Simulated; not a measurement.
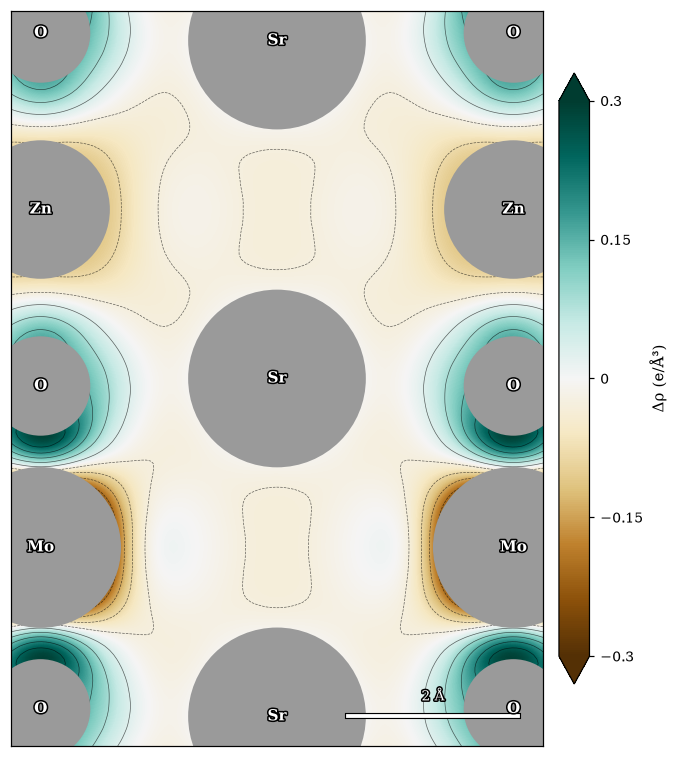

Sr2ZnMoO6. Deformation density (self-consistent density less superposed neutral spherical atoms): a map on the (010) plane of the conventional cell, with grey discs over the atomic cores. Cores are masked to 1.0 Å (Sr), 0.8 Å (Zn), 1.0 Å (Mo) and 0.6 Å (O).

Space group I4/m; the calculation finds a residual pressure of about 4 GPa at this fixed cell.

These are results of an electronic-structure code, DFT PBE, scalar-relativistic, plane waves, PAW, not measurements.

Core electrons are frozen (PAW), so the fields are smoothed inside the atomic spheres.

```xyz
20
Lattice="5.5868 0.0000 0.0000 0.0000 5.5868 0.0000 0.0000 0.0000 7.9864" Properties=species:S:1:pos:R:3 pbc="T T T"
Sr    0.0000    2.7934    1.9966
Sr    2.7934    0.0000    5.9898
Sr    2.7934    0.0000    1.9966
Sr    0.0000    2.7934    5.9898
Zn    0.0000    0.0000    0.0000
Zn    2.7934    2.7934    3.9932
Mo    2.7934    2.7934    0.0000
Mo    0.0000    0.0000    3.9932
O     0.0000    0.0000    2.0856
O     2.7934    2.7934    6.0788
O     2.7934    2.7934    1.9076
O     0.0000    0.0000    5.9008
O     1.2603    1.6388    0.0000
O     4.0537    4.4322    3.9932
O     3.9480    1.2603    0.0000
O     1.1546    4.0537    3.9932
O     4.3265    3.9480    0.0000
O     1.5331    1.1546    3.9932
O     1.6388    4.3265    0.0000
O     4.4322    1.5331    3.9932
```

Describe the bonding charge.

Answer. Mo–O (1.91 Å): Δρ is +0.03 e/Å³ at the midpoint (inside or at the edge of a masked core, so read it with care). O–Zn (2.07 Å): Δρ is about zero at the midpoint (close to a masked core, so read it with care). O–Sr (2.63 Å): Δρ is +0.005 e/Å³ at the midpoint, so little or no bond charge builds up halfway (this contact isn't in the plane drawn). Sr–Zn (3.43 Å): Δρ is −0.03 e/Å³ at the midpoint. Over the whole cell, outside the masked cores, the largest gain lies at the edge of the masked core of O, and the largest loss lies at the edge of the masked core of Mo. In all about 0.28 e an atom is rearranged against the free atoms. Bader charges: Sr +1.61, Zn +1.34, Mo +2.71 and O −1.21 e.

Metal or insulator at this level?

Answer. It is gapped, with a Kohn–Sham gap of 2.2 eV on the k-point mesh.

Run time: 29 s on 2 threads of AMD EPYC 9R45 96-Core Processor (Zen 5), with other jobs on the host, peak memory 0.6 GiB.
